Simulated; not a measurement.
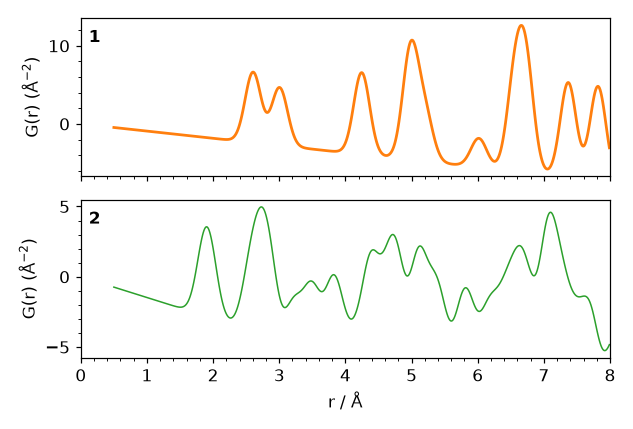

Each curve is a calculated neutron PDF: distances of the static structure, each pair weighted by the product of the tabulated coherent neutron scattering lengths (natural isotope mix where the element has one), broadened by Gaussians with σ = 0.12 Å. No termination ripples are included.

Candidate structures:

A. 
```xyz
30
Lattice="4.7588 0.0000 0.0000 -2.3794 4.1213 0.0000 0.0000 0.0000 12.9941" Properties=species:S:1:pos:R:3 pbc="T T T"
Al    0.0000    2.7475    4.0899
Al    2.3794    1.3738    2.4072
Al    0.0000    2.7475    0.2415
Al    0.0000    0.0000    1.9242
O     1.6504    2.6364    1.0828
O     3.8374    1.3738    1.0828
O     1.6504    0.1111    1.0828
O    -1.6504    2.8586    3.2485
O     3.3009    0.0000    3.2485
O     0.7290    1.2626    3.2485
Al    0.0000    0.0000    8.4212
Al    0.0000    2.7475    6.7386
Al    0.0000    0.0000    4.5729
Al    2.3794    1.3738    6.2555
O    -0.7290    4.0101    5.4142
O     1.4579    2.7475    5.4142
O    -0.7290    1.4849    5.4142
O     3.1084    0.1111    7.5799
O     0.9215    1.3738    7.5799
O     3.1084    2.6364    7.5799
Al    2.3794    1.3738   12.7526
Al    0.0000    0.0000   11.0700
Al    2.3794    1.3738    8.9043
Al    0.0000    2.7475   10.5869
O    -0.7290    1.2626    9.7456
O     1.4579    0.0000    9.7456
O     1.6504    2.8586    9.7456
O     0.7290    1.4849   11.9113
O    -1.4579    2.7475   11.9113
O     0.7290    4.0101   11.9113
```

B. 
```cif
data_structure
_symmetry_space_group_name_H-M 'Pm-3m'
_symmetry_Int_Tables_number 221
_cell_length_a 3.0086
_cell_length_b 3.0086
_cell_length_c 3.0086
_cell_angle_alpha 90.000
_cell_angle_beta 90.000
_cell_angle_gamma 90.000
_cell_volume 27.23
loop_
_atom_site_label
_atom_site_type_symbol
_atom_site_symmetry_multiplicity
_atom_site_Wyckoff_symbol
_atom_site_fract_x
_atom_site_fract_y
_atom_site_fract_z
_atom_site_occupancy
Ru1 Ru 1 b 0.50000 0.50000 0.50000 1
Al1 Al 1 a 0.00000 0.00000 0.00000 1
```

Origins: A, the end point of a relaxation with DFT, PAW plane waves, r2scan; B, coordinates from a relaxation with DFT, PAW plane waves, pbe.

> Which PDF belongs to which candidate?

curve 1 is B (AlRu, first clear peaks at 2.61 Å (Ru–Al) and 3.00 Å (Ru–Ru)); curve 2 is A (Al2O3, first clear peaks at 1.91 Å (Al–O) and 2.74 Å (O–O)).

Time and hardware: of two timed runs behind this (inputs of 2 to 10 atoms), the shorter took 8.3 s of wall time and the longer 3.2 min, on 2 threads of Arm Neoverse V2 (where recorded). Launch command of the longer: `dft run input.yaml --threads 2 --pin off --max-ram 2560MiB --backend cpu --events-out ev --progress --plain --runs-dir out`. Some hosts were shared, and the program was a development build.
